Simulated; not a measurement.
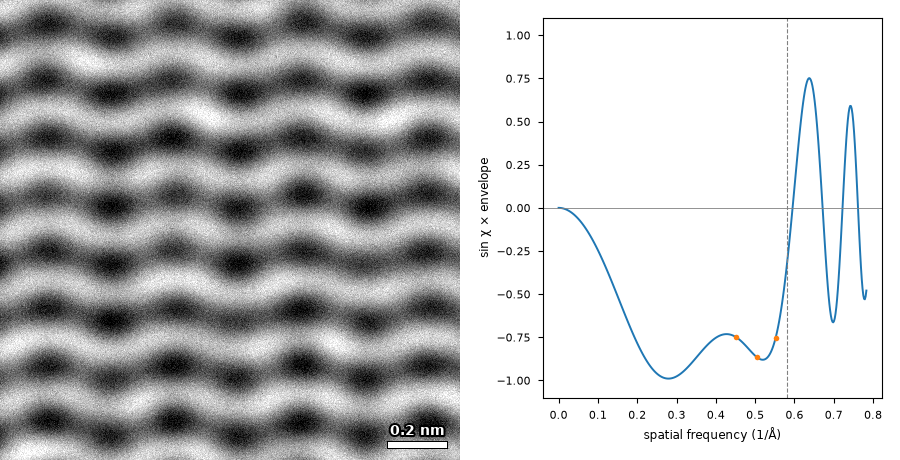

Phase-contrast TEM-like image of CoSi (P2_13, No. 198) along [201]. Simulated in the weak-phase-object approximation with neutral-atom potentials: 300 kV, Cs = 0.60 mm, defocus −412 Å (negative is underfocus), defocus spread 30 Å, aperture 0.58 1/Å. Shot noise and the speckle of an amorphous layer were added. Model: the geometry given to an electronic-structure calculation, possibly off equilibrium.

The plot gives the contrast transfer function, the aperture (dashed) and the crystal's spatial frequencies that carry visible contrast (dots).

> Do the atom columns appear dark or bright, and why?

Dark. With positive Cs and underfocus sin χ is negative over the pass band, so the strongest columns (Co + Si) come out darker than the background.

> What point resolution do these settings give, and which lattice spacings pass?

About 1.7 Å (0.66 |Cs|^(1/4) λ^(3/4) with λ = 0.0197 Å). The spacings that carry visible contrast are {200} at 2.22 Å, {210} at 1.98 Å, {211} at 1.81 Å. Columns 0.94 Å apart are closer than that and merge.

Time and hardware: the calculation behind this (8 atoms in its input) took 8.7 s of wall time on 2 threads of Arm Neoverse V1, with a peak memory of 0.36 GiB. Command: `dft run input.yaml --threads 2 --pin off --max-ram 5120MiB --backend cpu --events-out ev --progress --plain --runs-dir out`. The host was shared, and the program was a development build.
